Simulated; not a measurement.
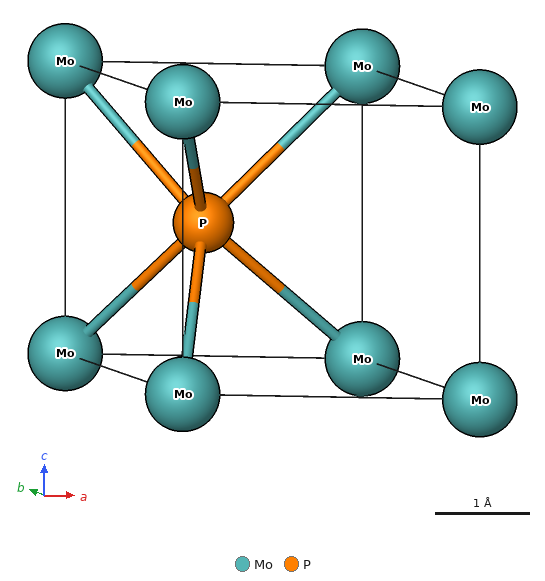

Normal modes of solid MoP, space group P-6m2 (No. 187), at the zone centre. Style: ball-and-stick. Shown: the cell of the calculation, slightly off an axis.

The calculation used DFT PBEsol, scalar-relativistic, plane waves, PAW.

Input
```yaml
crystal:
  lattice:
    - [3.2094579027, 0.0, 0.0]
    - [-1.6047289513, 2.7794720761, 0.0]
    - [0.0, 0.0, 3.1715487536]
  atoms:
    - { symbol: Mo, position: [0.0, 0.0, 0.0] }
    - { symbol: P, position: [0.3333333333, 0.6666666667, 0.5] }
basis:
  ecutwfc: 420
kpoints:
  mp_grid: { grid: [18, 18, 14] }
hamiltonian:
  xc: pbesol
scf:
  occupations: { method: fermi_dirac, width: 0.15 }
output:
  eigenvalues: true
phonons:
  method: dfpt
  eigenvectors: true
```

Run as
```bash
dft run input.yaml --threads 1 --pin off --max-ram 4096MiB --backend cpu --events-out ev --progress --plain --runs-dir out
```

The frequencies depend somewhat on the k-mesh and the smearing.

### Give the spectrum at this point.

The calculation's cell holds 2 atoms, so there are 3 optical modes, in 2 levels. The optical modes span A₂″ + E′. No level is unstable.

```
level  symmetry  frequency (cm⁻¹)                    activity
    1       A₂″               406             infrared-active
    2        E′               411  infrared- and Raman-active
```

In this calculation the crystal has no gap, so free carriers would screen its infrared response.

The modes drawn as arrows (one member of each degenerate set):

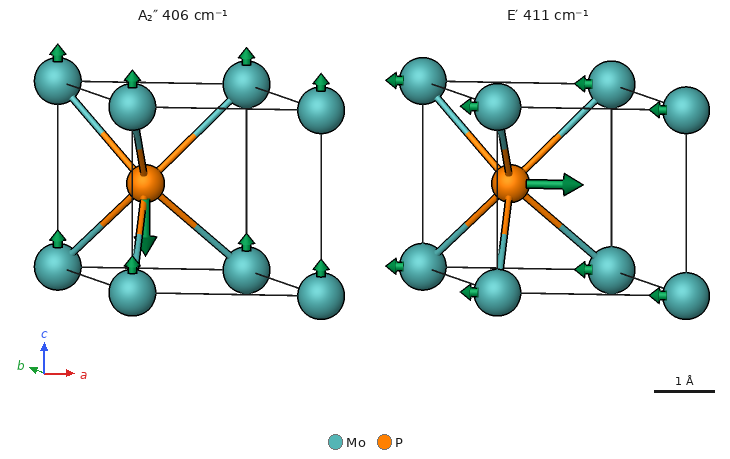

Time and hardware: the PBEsol phonon run behind this took 1.9 min (wall time) on one thread of Arm Neoverse V1, with a peak memory of 1.1 GiB. The host was shared with other jobs. The program was a development build.
